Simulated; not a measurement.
**ScAg: one candidate structure**

Where does ScAg go from the start given, structure reported for this formula (Pm-3m, No. 221)?

Program: an electronic-structure code. Level of theory: DFT PBE, scalar-relativistic, plane waves, PAW. These are calculated values, not measurements.

### Step 1. The structure to begin with

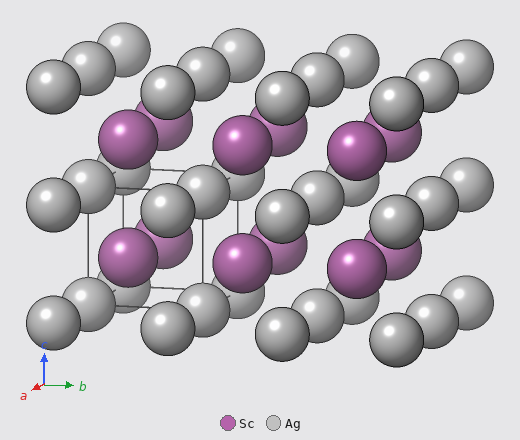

The starting structure, seen slightly off an axis (scandium pink, silver light grey). 2×3×2 cells are drawn. Atoms on the faces are drawn again on the opposite ones.

Coordinates:

```
CELL_PARAMETERS angstrom
3.41200 0.00000 0.00000
0.00000 3.41200 0.00000
0.00000 0.00000 3.41200
ATOMIC_POSITIONS crystal
Sc 0.50000 0.50000 0.50000
Ag 0.00000 0.00000 0.00000
```

### Step 2. A first look at the start

Input file input.yaml:

```yaml
crystal:
  lattice:
    - [3.412, 0.0, 0.0]
    - [0.0, 3.412, 0.0]
    - [0.0, 0.0, 3.412]
  atoms:
    - { symbol: Sc, position: [0.5, 0.5, 0.5] }
    - { symbol: Ag, position: [0.0, 0.0, 0.0] }
basis:
  ecutwfc: 420
kpoints:
  mp_grid: { grid: [6, 6, 6] }
hamiltonian:
  xc: pbe
scf:
  occupations: { method: gaussian, width: 0.1 }
  lower_state_search: "off"
output:
  forces: true
  stress: true
  eigenvalues: true
```

Started as:

```sh
> dft run input.yaml --threads 1 --pin off --max-ram 2560MiB --backend cpu --events-out ev --progress --plain --runs-dir out
```

Standard output, cut to the lines that bear on the results:

```text
Warning: RAYON_NUM_THREADS=1 ignored (pool sized by the plan → 1); use --threads N
[...]
Pseudopotentials: kind: paw
Pseudopotential: Sc, paw, valence charge 11, recommended cutoff 420 eV (normal), Sc.paw
Pseudopotential: Ag, paw, valence charge 19, recommended cutoff 420 eV (normal), Ag.paw
Functional definition: PBE
[...]
Crystal: 2 atoms, lattice volume = 39.722 Å³
Basis set: ecut = 420 eV, 751 PW (Γ), exchange–correlation on 48×48×48 points (8 copies of the dense FFT grid, shifted against one another)
Bands: 19, of which v1, the nominal top of the filled ones, is band 15 counted from 1 (14 counted from 0)
Symmetry: 48 space group operations
Space group: Pm-3m (ITA 221), of the structure as read, at distance tolerance 3.4e-5 Å
k-points: 20 of 216
[...]
SCF iter   1: F=—  HF=-9726.919971 eV  |F-HF|=—  |Δ(HF+E_count)|=         —  Δρ=1.98e-3  dr2=2.88e-3  ethr=1.77e-3  ⟨swp⟩=4.2  Hψ=1420  notcnv=0
[...]
SCF iter   6: F=-9726.919578 eV  HF=-9726.919578 eV  |F-HF|=1.27e-10  |Δ(HF+E_count)|=   4.79e-8  Δρ=1.29e-6  dr2=4.26e-10  ethr=1.04e-10  ⟨swp⟩=2.2  Hψ=1194  notcnv=0
[...]
SCF converged after 6 iterations
Free energy (F): -9726.919578 eV
[...]
E sigma→0 (E₀):  -9726.915378 eV
Entropy (-TS):   -0.008400 eV (-4.200 meV/atom)
Fermi energy:    13.684477 eV
[...]
--- Forces (eV/Å), atoms counted from 1 ---
  atom   1  Sc     0.00000000     0.00000000     0.00000000
  atom   2  Ag    -0.00000000    -0.00000000    -0.00000000
[...]
--- Stress (GPa, compression-positive) ---
        2.185518       0.000000       0.000000
        0.000000       2.185518      -0.000000
        0.000000      -0.000000       2.185518
  P = ⅓ Tr σ = 2.1855 GPa (21.855 kbar)
--- Band table (eV; the first three rows and the last of 20) ---
  k-point 0: bands = ["-78.9008", "-42.3434", "-42.3434", "-42.3434", "-36.3495", "-14.8965", "-14.8965", "-14.8965", "6.8578", "7.9928", "7.9928", "9.0095", "9.0095", "9.0095", "14.2551", "14.2551", "16.3823", "16.3823", "16.3823"]
[...]
```

Wall time 1.1 s (1 thread of Arm Neoverse V1, shared host); peak memory 0.29 GiB.

The probe gives pressure 2.2 GPa, largest force 0.00 eV/Å, gap on this mesh none (metal). By this gap the next run takes a mesh of 16×16×16.

### Step 3. The relaxation

input.yaml: that of step 2 with these lines changed.

```diff
@@ -11,3 +11,3 @@
 kpoints:
-  mp_grid: { grid: [6, 6, 6] }
+  mp_grid: { grid: [16, 16, 16] }
 hamiltonian:
@@ -16,3 +16,2 @@
   occupations: { method: gaussian, width: 0.1 }
-  lower_state_search: "off"
 output:
@@ -21 +20,10 @@
   eigenvalues: true
+  write_density: true
+  write_potential: true
+  elf: true
+  volumetric_format: npy
+relax:
+  adjacent_minimum: "off"
+  f_tol: 0.01
+  max_steps: 80
+  cell: { stress_tol: 0.05 }
```

Started as:

```sh
> dft run input.yaml --threads 1 --pin off --max-ram 2560MiB --backend cpu --events-out ev --progress --plain --runs-dir out
```

Standard output:

```text
Warning: RAYON_NUM_THREADS=1 ignored (pool sized by the plan → 1); use --threads N
Engine: dft, aarch64-unknown-linux-gnu
Pseudopotentials: kind: paw
Pseudopotential: Sc, paw, valence charge 11, recommended cutoff 420 eV (normal), Sc.paw
Pseudopotential: Ag, paw, valence charge 19, recommended cutoff 420 eV (normal), Ag.paw
Functional definition: PBE
  parameter kappa = 0.804
  parameter beta = 0.06672455060314922
  exchange = pbe_x(kappa = kappa, mu = beta*pi^2/3)
  correlation = pbe_c(beta = beta)
Crystal: 2 atoms, lattice volume = 39.722 Å³
Basis set: ecut = 420 eV, 751 PW (Γ), exchange–correlation on 48×48×48 points (8 copies of the dense FFT grid, shifted against one another)
Bands: 19, of which v1, the nominal top of the filled ones, is band 15 counted from 1 (14 counted from 0)
Symmetry: 48 space group operations
Space group: Pm-3m (ITA 221), of the structure as read, at distance tolerance 3.4e-5 Å
k-points: 165 of 4096
Non-local potential: Sc, projectors of the file, l = 0: 3, l = 1: 2, l = 2: 3, l = 3: 1
Non-local potential: Ag, projectors of the file, l = 0: 3, l = 1: 2, l = 2: 2, l = 3: 1
PAW form: soft (Blöchl's): semilocal exchange-correlation on the pseudo side does not see the compensation charge
PAW one-centre angular grid: Sc, 590 points (default); XC on 64 Gauss nodes
PAW one-centre angular grid: Ag, 590 points (default); XC on 64 Gauss nodes
Initial density: superposition of atomic densities (neutral atoms: chi_scale 0, normalization atom), corrected by the library's trained network
Initial wavefunctions: pseudopotential atomic-orbital guess
Functional: x = pbe(κ = 0.804, μ = 0.2195149727645171), c = pbe(β = 0.06672455060314922)
SCF iter   1: F=—  HF=-9726.944373 eV  |F-HF|=—  |Δ(HF+E_count)|=         —  Δρ=3.25e-3  dr2=7.50e-3  ethr=1.77e-3  ⟨swp⟩=4.2  Hψ=11743  notcnv=0
preconditioner: auto → none  [metal: Δε(μ)=0.016 eV  Ē_g=5.839 eV  σ=0.100 eV  W_gap=0.09  n_scr=6 (ndim 8)  ℏωp=22.0 eV  f_vac=0.000  D(μ)=1.41/eV (n_scr^D=6)  sad-step TF]
SCF iter   2: F=—  HF=-9726.943637 eV  |F-HF|=—  |Δ(HF+E_count)|=   7.36e-4  Δρ=2.20e-3  dr2=3.90e-3  ethr=2.50e-5  ⟨swp⟩=1.0  Hψ=4455  notcnv=0
SCF iter   3: F=—  HF=-9726.942718 eV  |F-HF|=—  |Δ(HF+E_count)|=   9.19e-4  Δρ=9.69e-4  dr2=3.53e-4  ethr=1.30e-5  ⟨swp⟩=2.1  Hψ=3999  notcnv=0
SCF iter   4: F=—  HF=-9726.942632 eV  |F-HF|=—  |Δ(HF+E_count)|=   8.57e-5  Δρ=1.14e-4  dr2=2.52e-6  ethr=1.18e-6  ⟨swp⟩=2.1  Hψ=4215  notcnv=0
SCF iter   5: F=—  HF=-9726.942582 eV  |F-HF|=—  |Δ(HF+E_count)|=   5.00e-5  Δρ=1.83e-5  dr2=6.54e-8  ethr=8.38e-9  ⟨swp⟩=2.3  Hψ=5011  notcnv=0
SCF iter   6: F=-9726.942582 eV  HF=-9726.942582 eV  |F-HF|=2.87e-10  |Δ(HF+E_count)|=   7.72e-8  Δρ=1.66e-6  dr2=3.83e-10  ethr=2.18e-10  ⟨swp⟩=4.3  Hψ=16407  notcnv=0
SCF 1 converged in 6 iterations: F = -9726.942582 eV  dr2 = 3.83e-10
relax step   1: F+E_penalty+E_count = -9726.94258213 eV  Δ(F+E_penalty+E_count) = +0.000e0 eV  max|allowed force component| = 2.531e-30 eV/Å  Δτ_max = 0.0000 Å  P = +1.919 GPa  Ω = 39.722 Å³  (6 SCF iters, dr2 threshold 1.00e-7 eV, accepted)
Crystal: 2 atoms, lattice volume = 41.404 Å³
Basis set: ecut = 420 eV, 799 PW (Γ), exchange–correlation on 48×48×48 points (8 copies of the dense FFT grid, shifted against one another)
Initial density: handed on by an earlier stage of this run
Initial wavefunctions: those handed on with the density
iter 1 solved again at ethr=1.26e-4 eV; its pass at ethr=3.10e-3 eV (dr2=3.78e-2 eV) is discarded
SCF iter   1: F=—  HF=-9726.952574 eV  |F-HF|=—  |Δ(HF+E_count)|=         —  Δρ=7.38e-3  dr2=3.82e-2  ethr=1.26e-4  ⟨swp⟩=1.0  Hψ=15988  notcnv=0
preconditioner: auto → Kerker (q_TF=auto, 2.586 Å⁻¹)  [metal: Δε(μ)=0.014 eV  Ē_g=5.748 eV  σ=0.100 eV  W_gap=0.08  n_scr=18 (ndim 8)  ℏωp=21.6 eV  f_vac=0.000  D(μ)=1.45/eV (n_scr^D=6)]
SCF iter   2: F=—  HF=-9726.944506 eV  |F-HF|=—  |Δ(HF+E_count)|=   8.07e-3  Δρ=2.28e-3  dr2=2.31e-3  ethr=1.26e-4  ⟨swp⟩=2.0  Hψ=4703  notcnv=0
SCF iter   3: F=—  HF=-9726.943983 eV  |F-HF|=—  |Δ(HF+E_count)|=   5.23e-4  Δρ=1.26e-3  dr2=6.17e-4  ethr=7.70e-6  ⟨swp⟩=1.6  Hψ=3277  notcnv=0
SCF iter   4: F=—  HF=-9726.943835 eV  |F-HF|=—  |Δ(HF+E_count)|=   1.48e-4  Δρ=2.24e-4  dr2=1.22e-5  ethr=2.06e-6  ⟨swp⟩=2.2  Hψ=4690  notcnv=0
SCF iter   5: F=—  HF=-9726.943781 eV  |F-HF|=—  |Δ(HF+E_count)|=   5.34e-5  Δρ=5.52e-5  dr2=1.22e-6  ethr=4.06e-8  ⟨swp⟩=2.0  Hψ=4976  notcnv=0
SCF iter   6: F=-9726.943781 eV  HF=-9726.943781 eV  |F-HF|=9.74e-8  |Δ(HF+E_count)|=   1.14e-7  Δρ=1.79e-5  dr2=1.73e-7  ethr=6.67e-10  ⟨swp⟩=8.0  Hψ=19311  notcnv=0
SCF 2 converged in 6 iterations: F = -9726.943781 eV  dr2 = 1.73e-7
relax step   2: F+E_penalty+E_count = -9726.94378140 eV  Δ(F+E_penalty+E_count) = -1.199e-3 eV  max|allowed force component| = 7.954e-30 eV/Å  Δτ_max = 0.0000 Å  P = -1.473 GPa  Ω = 41.404 Å³  energy of the carried Pulay correction = -4.430e-4 eV  (6 SCF iters, dr2 threshold 2.00e-7 eV, accepted)
Crystal: 2 atoms, lattice volume = 40.656 Å³
iter 1 solved again at ethr=2.47e-5 eV; its pass at ethr=3.10e-3 eV (dr2=7.40e-3 eV) is discarded
SCF iter   1: F=—  HF=-9726.949279 eV  |F-HF|=—  |Δ(HF+E_count)|=         —  Δρ=3.26e-3  dr2=7.25e-3  ethr=2.47e-5  ⟨swp⟩=1.0  Hψ=15903  notcnv=0
preconditioner: auto → Kerker (q_TF=auto, 2.594 Å⁻¹)  [metal: Δε(μ)=0.018 eV  Ē_g=5.601 eV  σ=0.100 eV  W_gap=0.10  n_scr=18 (ndim 8)  ℏωp=21.8 eV  f_vac=0.000  D(μ)=1.48/eV (n_scr^D=6)]
SCF iter   2: F=—  HF=-9726.947786 eV  |F-HF|=—  |Δ(HF+E_count)|=   1.49e-3  Δρ=9.88e-4  dr2=3.72e-4  ethr=2.42e-5  ⟨swp⟩=2.0  Hψ=4235  notcnv=0
SCF iter   3: F=—  HF=-9726.947697 eV  |F-HF|=—  |Δ(HF+E_count)|=   8.88e-5  Δρ=5.46e-4  dr2=1.09e-4  ethr=1.24e-6  ⟨swp⟩=1.5  Hψ=3546  notcnv=0
SCF iter   4: F=—  HF=-9726.947622 eV  |F-HF|=—  |Δ(HF+E_count)|=   7.55e-5  Δρ=9.05e-5  dr2=1.89e-6  ethr=3.63e-7  ⟨swp⟩=2.3  Hψ=4796  notcnv=0
SCF iter   5: F=-9726.947622 eV  HF=-9726.947622 eV  |F-HF|=4.32e-8  |Δ(HF+E_count)|=   1.62e-7  Δρ=2.21e-5  dr2=1.80e-7  ethr=6.67e-10  ⟨swp⟩=8.0  Hψ=19933  notcnv=0
SCF 3 converged in 5 iterations: F = -9726.947622 eV  dr2 = 1.80e-7
relax step   3: F+E_penalty+E_count = -9726.94762189 eV  Δ(F+E_penalty+E_count) = -3.840e-3 eV  max|allowed force component| = 1.735e-29 eV/Å  Δτ_max = 0.0000 Å  P = -0.064 GPa  Ω = 40.656 Å³  energy of the carried Pulay correction = -2.483e-4 eV  (5 SCF iters, dr2 threshold 2.00e-7 eV, accepted)
Crystal: 2 atoms, lattice volume = 40.625 Å³
iter 1 solved again at ethr=4.50e-8 eV; its pass at ethr=3.10e-3 eV (dr2=1.35e-5 eV) is discarded
SCF iter   1: F=—  HF=-9726.947691 eV  |F-HF|=—  |Δ(HF+E_count)|=         —  Δρ=1.48e-4  dr2=1.54e-5  ethr=4.50e-8  ⟨swp⟩=1.5  Hψ=12927  notcnv=0
preconditioner: auto → Kerker (q_TF=auto, 2.594 Å⁻¹)  [metal: Δε(μ)=0.009 eV  Ē_g=5.669 eV  σ=0.100 eV  W_gap=0.05  n_scr=18 (ndim 8)  ℏωp=21.8 eV  f_vac=0.000  D(μ)=1.45/eV (n_scr^D=6)]
SCF iter   2: F=—  HF=-9726.947640 eV  |F-HF|=—  |Δ(HF+E_count)|=   5.11e-5  Δρ=4.57e-5  dr2=1.05e-6  ethr=4.50e-8  ⟨swp⟩=2.0  Hψ=4229  notcnv=0
SCF iter   3: F=—  HF=-9726.947637 eV  |F-HF|=—  |Δ(HF+E_count)|=   3.50e-6  Δρ=2.66e-5  dr2=3.23e-7  ethr=3.50e-9  ⟨swp⟩=1.1  Hψ=3151  notcnv=0
SCF iter   4: F=-9726.947636 eV  HF=-9726.947636 eV  |F-HF|=2.75e-10  |Δ(HF+E_count)|=   7.20e-8  Δρ=4.72e-6  dr2=5.83e-9  ethr=3.38e-11  ⟨swp⟩=5.0  Hψ=17821  notcnv=0
SCF 4 converged in 4 iterations: F = -9726.947636 eV  dr2 = 5.83e-9
relax step   4: F+E_penalty+E_count = -9726.94763646 eV  Δ(F+E_penalty+E_count) = -1.457e-5 eV  max|allowed force component| = 1.446e-29 eV/Å  Δτ_max = 0.0000 Å  P = -0.000 GPa  Ω = 40.625 Å³  energy of the carried Pulay correction = -2.401e-4 eV  (4 SCF iters, dr2 threshold 1.01e-8 eV, accepted)
Initial wavefunctions: pseudopotential atomic-orbital guess (no wavefunctions were taken with the density)
iter 1 solved again at ethr=2.88e-9 eV; its pass at ethr=3.10e-3 eV (dr2=8.65e-7 eV) is discarded
SCF iter   1: F=—  HF=-9726.947922 eV  |F-HF|=—  |Δ(HF+E_count)|=         —  Δρ=5.14e-5  dr2=1.69e-7  ethr=2.88e-9  ⟨swp⟩=3.3  Hψ=21114  notcnv=0
preconditioner: auto → Kerker (q_TF=auto, 2.594 Å⁻¹)  [metal: Δε(μ)=0.009 eV  Ē_g=5.672 eV  σ=0.100 eV  W_gap=0.05  n_scr=18 (ndim 8)  ℏωp=21.8 eV  f_vac=0.000  D(μ)=1.45/eV (n_scr^D=6)]
SCF iter   2: F=—  HF=-9726.947868 eV  |F-HF|=—  |Δ(HF+E_count)|=   5.44e-5  Δρ=2.62e-5  dr2=4.65e-8  ethr=5.65e-10  ⟨swp⟩=3.0  Hψ=6236  notcnv=0
SCF iter   3: F=—  HF=-9726.947868 eV  |F-HF|=—  |Δ(HF+E_count)|=   9.48e-8  Δρ=5.75e-6  dr2=4.20e-9  ethr=1.55e-10  ⟨swp⟩=2.5  Hψ=4966  notcnv=0
SCF iter   4: F=—  HF=-9726.947868 eV  |F-HF|=—  |Δ(HF+E_count)|=   2.28e-9  Δρ=6.69e-7  dr2=1.44e-10  ethr=1.40e-11  ⟨swp⟩=2.3  Hψ=4804  notcnv=0
SCF iter   5: F=—  HF=-9726.947868 eV  |F-HF|=—  |Δ(HF+E_count)|=  3.64e-11  Δρ=2.86e-7  dr2=4.77e-11  ethr=1.00e-12  ⟨swp⟩=4.8  Hψ=11703  notcnv=0
SCF iter   6: F=-9726.947868 eV  HF=-9726.947868 eV  |F-HF|=1.82e-12  |Δ(HF+E_count)|=  1.82e-12  Δρ=8.69e-8  dr2=2.22e-12  ethr=1.00e-12  ⟨swp⟩=5.0  Hψ=11531  notcnv=0
SCF 5 converged in 6 iterations: F = -9726.947868 eV  dr2 = 2.22e-12
relax step   5: F+E_penalty+E_count = -9726.94786789 eV  Δ(F+E_penalty+E_count) = -2.314e-4 eV  max|allowed force component| = 2.179e-29 eV/Å  Δτ_max = 0.0000 Å  P = -0.004 GPa  Ω = 40.625 Å³  stress off target by 4.36e-3 GPa  SCF on the basis re-selected at this cell (its energy is not comparable with the rows above)  (6 SCF iters)
basis re-selected at this cell: Δ(F+E_penalty+E_count) = -2.314e-4 eV, ΔP = -0.004 GPa vs the last step (what re-selecting the basis moved, of the pressure what is left beyond the Pulay correction that the steps carried, after the strain that the cell walked since its last selection, with what the two solves' SCF thresholds leave and, on support functions, any second-order correction that the steps lacked; it is no measure of the basis error at this ecutwfc). This SCF's stress stands 4.36e-3 GPa from its target on what of the cell is left free (relax.cell.stress_tol is 5.00e-2 GPa) and its largest allowed force component is 2.18e-29 eV/Å (relax.f_tol is 1.00e-2 eV/Å): within both
SCF converged after 6 iterations
Free energy (F): -9726.947868 eV
Harris-Foulkes:  -9726.947868 eV  (|F-HF|=1.82e-12)
Internal energy: -9726.940601 eV  (E = F + TS)
E sigma→0 (E₀):  -9726.944234 eV
Entropy (-TS):   -0.007267 eV (-3.633 meV/atom)
Fermi energy:    13.331797 eV
--- Per-component energies (eV) ---
  E_band       = -452.674157
  E_kinetic    = 786.839442
  E_local      = -3413.694768  (includes V_loc(G=0)·N_el)
  E_nonlocal   = 159.299095
  E_hartree    = 1451.926614
  E_xc         = -290.099154
  E_vxc        = -365.243783  (∫ρ·V_xc dr)
  E_paw        = -4854.911946  (= ΣΔE_a)
  E_vpaw       = -523.727657  (= ΣTr[D̂ρ^β])
  E_aug_tail   = 0.000330  (compensation charges beyond the density's cutoff)
  E_ewald      = -3566.300214
  E_smearing   = -0.007267  (= −TS)
  E_closure    = 0.000000  (closes the sum)
  Σ components = -9726.947868   (vs F -9726.947868, Δ=0.00e0)
--- Forces (eV/Å), atoms counted from 1 ---
  atom   1  Sc     0.00000000    -0.00000000     0.00000000
  atom   2  Ag    -0.00000000     0.00000000     0.00000000
  max |Σ_I F_I| component: 4.06e-29 eV/Å
--- Stress (GPa, compression-positive) ---
       -0.004363      -0.000000       0.000000
       -0.000000      -0.004363      -0.000000
        0.000000      -0.000000      -0.004363
  P = ⅓ Tr σ = -0.0044 GPa (-0.044 kbar)
--- Band table (eV; the first three rows and the last of 165) ---
  k-point 0: bands = ["-79.2330", "-42.6744", "-42.6744", "-42.6744", "-36.8353", "-15.3788", "-15.3788", "-15.3788", "6.5820", "7.7143", "7.7143", "8.6826", "8.6826", "8.6826", "13.8364", "13.8364", "15.8896", "15.8896", "15.8896"]
  k-point 1: bands = ["-79.2330", "-42.6748", "-42.6744", "-42.6744", "-36.8349", "-15.3840", "-15.3785", "-15.3785", "6.6407", "7.7253", "7.7387", "8.6742", "8.6742", "8.6868", "13.8211", "13.8354", "15.7977", "15.7977", "15.8812"]
  k-point 2: bands = ["-79.2329", "-42.6758", "-42.6743", "-42.6743", "-36.8337", "-15.3985", "-15.3775", "-15.3775", "6.8130", "7.7570", "7.8118", "8.6504", "8.6504", "8.6989", "13.7772", "13.8150", "15.5659", "15.5659", "15.8573"]
  k-point 164: bands = ["-79.2320", "-42.6823", "-42.6823", "-42.6823", "-36.8048", "-15.4811", "-15.4811", "-15.4811", "7.9925", "7.9925", "7.9925", "9.2094", "9.2094", "12.1314", "12.1314", "12.1314", "16.4073", "16.4073", "16.9087"]
--- Relaxed structure (4 steps of the walk, 4 accepted, 1 SCFs on fresh bases) ---
  F+E_penalty+E_count = -9726.94786789 eV   max|allowed force component| = 2.179e-29 eV/Å   (the final SCF, on the basis selected at the relaxed cell)
  cell:  # Å, volume = 40.6249 Å³
    - [3.4376696003492704, 7.90433748008928e-34, 5.73766629265364e-34]
    - [1.0472244072605593e-33, 3.4376696003492704, 3.209883240645393e-35]
    - [4.453712996395482e-34, 3.209883240645393e-35, 3.4376696003492704]
  atoms:
    - { symbol: Sc, position: [0.5000000000000001, 0.5000000000000001, 0.5000000000000001] }
    - { symbol: Ag, position: [2.3519074154798164e-36, 1.4699421347169978e-37, -1.0695236667191905e-48] }
```

Wall time 38 s (1 thread of Arm Neoverse V1, shared host); peak memory 0.41 GiB.

Relaxation path:

```
step  E - E(step 1) (eV/cell)  largest force component (eV/Å)  pressure (GPa)  volume (Å³)
   1                   0.0000                          0.0000            1.92        39.72
   2                  -0.0012                          0.0000           -1.47        41.40
   3                  -0.0050                          0.0000           -0.06        40.66
   4                  -0.0051                          0.0000            0.00        40.62
   5                  -0.0053                          0.0000            0.00        40.62
```

Step 1 is the start. Step 5 repeats the geometry before it on a plane-wave basis chosen anew for that cell, so its energy need not be comparable with the rows above.

|  | before | after | change |
| --- | --- | --- | --- |
| a (Å) | 3.412 | 3.438 | +0.8 % |
| b (Å) | 3.412 | 3.438 | +0.8 % |
| c (Å) | 3.412 | 3.438 | +0.8 % |
| volume (Å³/atom) | 19.86 | 20.31 | +2.3 % |
| shortest distance (Å) | 2.955 | 2.977 | +0.8 % |
| space group (0.01 Å) | Pm-3m | Pm-3m | same |

Forces and stress were held to the start's 48 operations: a distortion of lower symmetry was not tested.

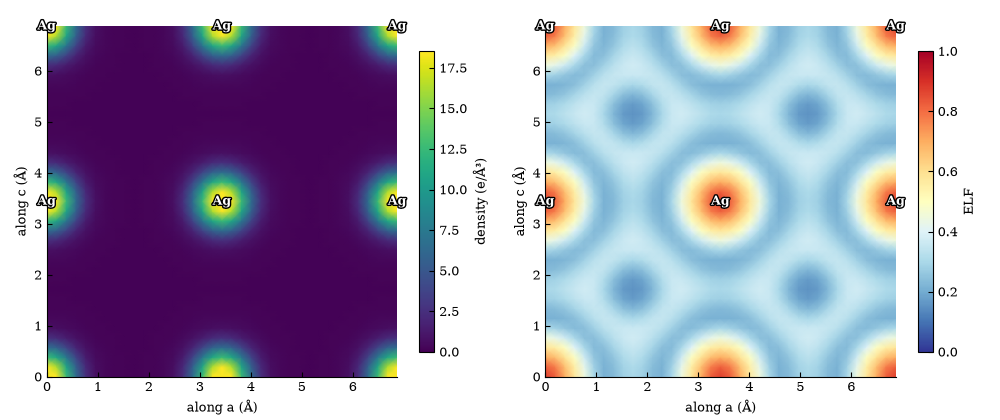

Density (left) and ELF (right) in a lattice plane of the grid's cell (edges 3.44 and 3.44 Å, at 0.000 of the third edge), which holds Ag. Only atoms in the plane are labelled; the density scale stops at 18.53 e/Å³. Both are smooth fields of the valence electrons: close to the nuclei they are not physical.

[end of part 1 of 2]
